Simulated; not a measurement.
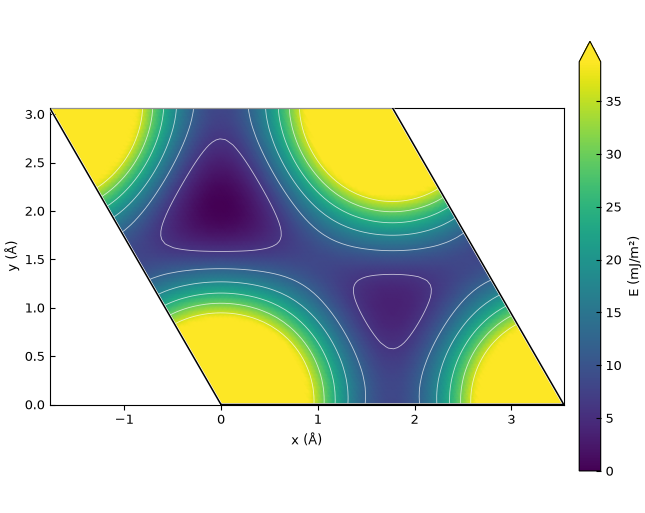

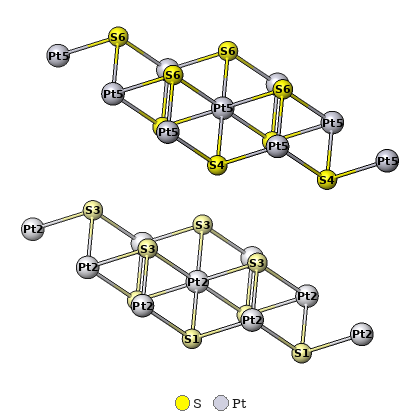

Energy landscape of a bilayer of two PtS₂ sheets (1T type) (6 atoms in the cell). The upper layer of a bilayer is slid over the lower one; relaxed at each slide: nothing; the origin of the map has S4 above S3; the distance between the facing planes is held at 3.44 Å. Places are given modulo a cell vector. The map is drawn in real space over the plane of the slide. The scan uses a 6 × 6 grid; 10 points were computed and 26 follow by symmetry. Energies: mJ/m², counted from the lowest grid point. At a held distance the lowest stacking need not be the one that binds best once the distance relaxes. All numbers below come from DFT PBE+D3(BJ), scalar-relativistic, plane waves, PAW. Settings: cutoff 420 eV, k-mesh 9×9×1, gaussian smearing 0.05 eV, no spin polarisation.

The picture shows a smooth colour map with a few white contour lines, the outline of one cell of the plane, one colour for all values above the top of the scale. Between grid points the surface is interpolated. The second picture is the structure at the lowest point; the lower layer is drawn fainter.

**Where are the wells?**

The lowest grid point is at (2/6, 4/6) of the cell vectors. There is a further well near (4/6, 2/6) of the cell vectors (3.5 mJ/m² above the lowest at that grid point). The highest grid point, (0/6, 0/6) of the cell vectors, lies 76.3 mJ/m² above the lowest. On the interpolated surface the easiest way out of the lowest well to the well at (4/6, 2/6) of the cell vectors passes a barrier of about 8.3 mJ/m². Facing atoms of the upper layer at the lowest point: S above S of a deeper plane, the Pt behind them above Pt; at the highest: S above S, the Pt behind them above S.

The values on the grid:

```csv
"second ↓, first →",0/6,1/6,2/6,3/6,4/6,5/6
5/6,58.0,31.4,7.4,7.4,31.4,58.0
4/6,23.9,7.4,0.0,7.4,23.9,33.0
3/6,8.2,7.4,7.4,8.2,9.9,9.9
2/6,23.9,31.4,23.9,9.9,3.5,9.9
1/6,58.0,58.0,33.0,9.9,9.9,33.0
0/6,76.3,58.0,23.9,8.2,23.9,58.0
```

Each point was launched as `dft run input.yaml --threads 1 --pin off --max-ram 3072MiB --backend cpu --events-out ev --progress --plain --runs-dir out`. The whole map (10 points run) took 4.7 min on 1 thread of Arm Neoverse V2 (shared host).

PAW datasets: the set soft_1.
